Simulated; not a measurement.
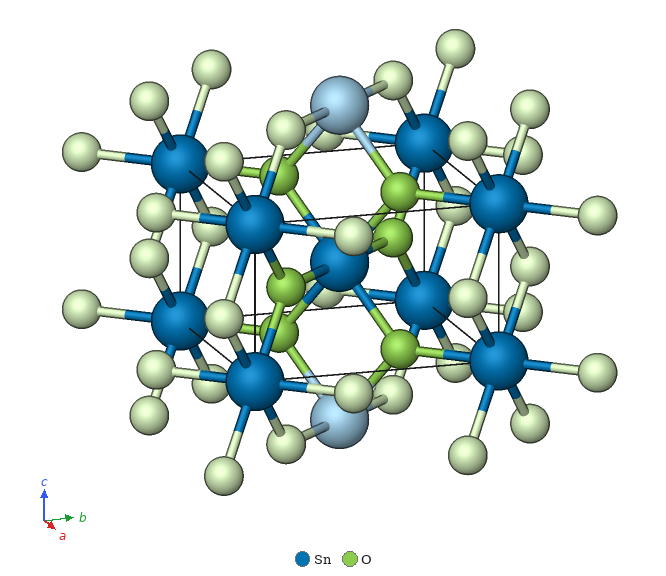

View slightly off an axis, drawn as a ball-and-stick model. Thin lines show the conventional unit cell, with boundary atoms drawn in all their periodic places. Outside the box, the atoms bonded to those within are drawn, in fainter colours.

SnO$_{2}$, space group Pnnm (No. 58), a = 4.761 Å, b = 5.037 Å, c = 3.200 Å, α = 90.00°, β = 90.00°, γ = 90.00°. The model was built from a structure listed in the Materials Project. The cell was then strained or its atoms displaced on purpose. An electronic-structure calculation with the program was run on it.

This one geometry was computed with an electronic-structure code (DFT, plane waves, PAW) at three levels of theory: PBE, HSE06 and r2SCAN. It was relaxed with r2SCAN and then strained.

Which level gives the highest pressure at this volume, and what does that say about its equilibrium volume?

Highest: PBE (-1.8 GPa), which points to the largest equilibrium volume. Lowest, with the smallest volume: HSE06 (-10.7 GPa). Levels within 0.5 GPa of each other can't be told apart.

How does the band gap change with the level of theory?

PBE: a gap of 0.66 eV, direct; r2SCAN: a gap of 1.27 eV, direct; HSE06: a gap of 2.31 eV, direct.

Collect the results in a table.

| level | cutoff (eV) | k-mesh of the run's cell | gap (eV) | pressure (GPa) |
| --- | --- | --- | --- | --- |
| PBE | 420 | 6×6×8 | 0.66 | -1.8 |
| HSE06 | 420 | 4×4×4 | 2.31 | -10.7 |
| r2SCAN | 500 | 6×6×8 | 1.27 | -9.3 |

Gaps are taken on the k-mesh, the band path or extra points of each run.

Wall-clock times with 6 atoms in the input: PBE single point, 3.8 s; r2SCAN single point, 9.5 s; HSE06 single point, 52 s. They ran on 4 threads of Arm Neoverse V2. Launch command: `dft run input.yaml --threads 4 --pin off --max-ram 4608MiB --backend cpu --events-out ev --progress --plain --runs-dir out`. The times give a sense of scale, and aren't a controlled comparison. The hosts were shared, and the program was a development build.
